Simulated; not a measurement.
System: interstitial (added Al) in AlP.

Structure:
```
CELL_PARAMETERS angstrom
0.00000 2.75370 2.75370
2.75370 0.00000 2.75370
2.75370 2.75370 0.00000
ATOMIC_POSITIONS crystal
Al 0.00000 0.00000 0.00000
P 0.75000 0.75000 0.75000
```

Calculation: charge states of a point defect in a periodic supercell, each relaxed, energies over the elements' standard states with the Fermi level at the host's valence band top, point-charge and potential alignment terms added, no band filling term, levels over that top; plane waves with PAW datasets; energies extrapolated to zero smearing. Level: PBE, allowed.

```tsv
setting	value
host atoms in supercell	32
wave cutoff	420 eV
k mesh	2×2×2
occupations	Gaussian
smearing width	0.01 eV
k shift	(0.5, 0.5, 0.5) (mesh steps)
start displacement	0.06 Å
defect kind	interstitial
added element	Al
defect place	(0.5, 0.5, 0.5) (fraction of the host cell vector)
host gap	1.632 eV
static dielectric xx yy zz	(10.38, 10.38, 10.38)
```

Predict the formation energy of each charge state against the Fermi level.

The stable charge changes at 0.61 eV (+3/+2) and 1.03 eV (+2/+1) above the valence band top. Of the charges run, the lowest is +3 at the valence band top, +2 at mid-gap and +1 at the conduction band bottom, 1.63 eV higher. With the Fermi level at mid-gap the formation energy is 2.8 eV against the elements' standard states.

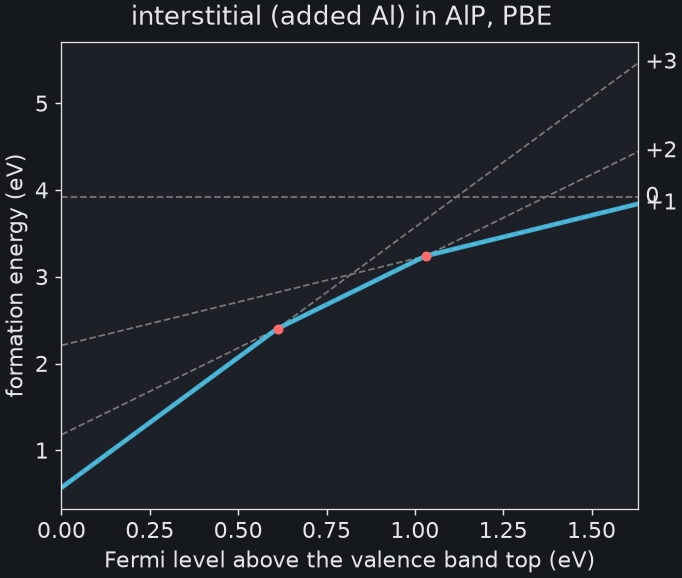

The thick line follows the lowest charge state; the axis spans the host's computed gap.

Limits of the calculation: a crossing between the sampled k points may be missed; charged cell in a neutralising background; coarse k mesh; fractional moment from partly filled bands; narrow smearing for a metal; potential alignment in doubt; random start near the defect, other minima possible; small supercell.

Wall-clock times: PBE single point (32 atoms), 3.9 s on 4 threads of Arm Neoverse V1; PBE relaxation (4 runs, 33 atoms), 34 to 95 s each on 4 threads of Intel Xeon Platinum 8259CL (Skylake/Cascade Lake). Launch command of the longest: `dft run input.yaml --threads 4 --pin off --max-ram 10240MiB --backend cpu --events-out ev --progress --plain --runs-dir out`. This isn't a like-for-like benchmark. The machines were shared with other jobs. The program was a development build.
